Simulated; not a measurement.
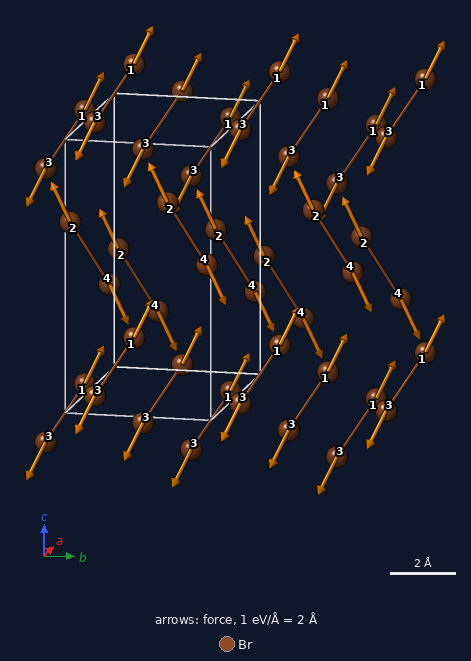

Starting geometry of a crystal of Br (set up in Cmce) (coarse preliminary run) with the computed forces as orange arrows. A ball-and-stick model of the conventional cell (2 times the calculation's cell), repeated 1 × 2 × 1 with one cell outlined, seen from a free direction. Lengths and directions refer to the drawn axes.

These are results of DFT PBEsol, scalar-relativistic, plane waves, PAW, not measurements. Settings: plane-wave cutoff 420 eV; k-point mesh 6 × 6 × 4; occupations gaussian; smearing width 0.1 eV; no spin polarisation; cell and atoms relaxed; force threshold 0.05 eV/Å; at most 80 steps.

**Is this structure relaxed? If not, where do the atoms go?**

It isn't relaxed: the largest force vector, on Br atoms, is 0.72 eV/Å. The atoms end up moving mostly along the starting forces (cosine between the two patterns 0.93). The largest moves relative to the cell, 0.12 Å, are those of Br1, Br2, Br3 and Br4. Br3 goes along [0 −2 −1]. The drawn cell changes as follows: a 6.726 → 6.951 Å (+3.3 %), b 4.645 → 4.137 Å (−10.9 %), c 8.702 → 8.381 Å (−3.7 %); the volume changes by −11.4 %. Near-neighbour distances that change, for instance: Br1–Br4 3.367 → 3.006 Å, Br1–Br3 2.287 → 2.391 Å. The space group stays Cmce (No. 64). Over 3 accepted moves (5 points after the start) the energy falls by 58.3 meV per atom. The largest force component goes from 0.65 to 0.014 eV/Å. Pressure: 0.11 GPa at the start and 0.09 GPa at the end. The line search rejected the trial step at point 3 of the run, counted from 0. At 1 point the geometry stayed and the basis and grid were re-selected for the new cell (energy shift of 0.4 meV per atom at most each time).

A run of the PBEsol cell relaxation behind this (4 atoms in its input) took 33 s of wall time on one thread of Arm Neoverse V2, with a peak memory of 0.39 GiB. Launch command: `dft run input.yaml --threads 1 --pin off --max-ram 4096MiB --backend cpu --events-out ev --progress --plain --runs-dir out`. The host was shared with other jobs. The program was a development build.
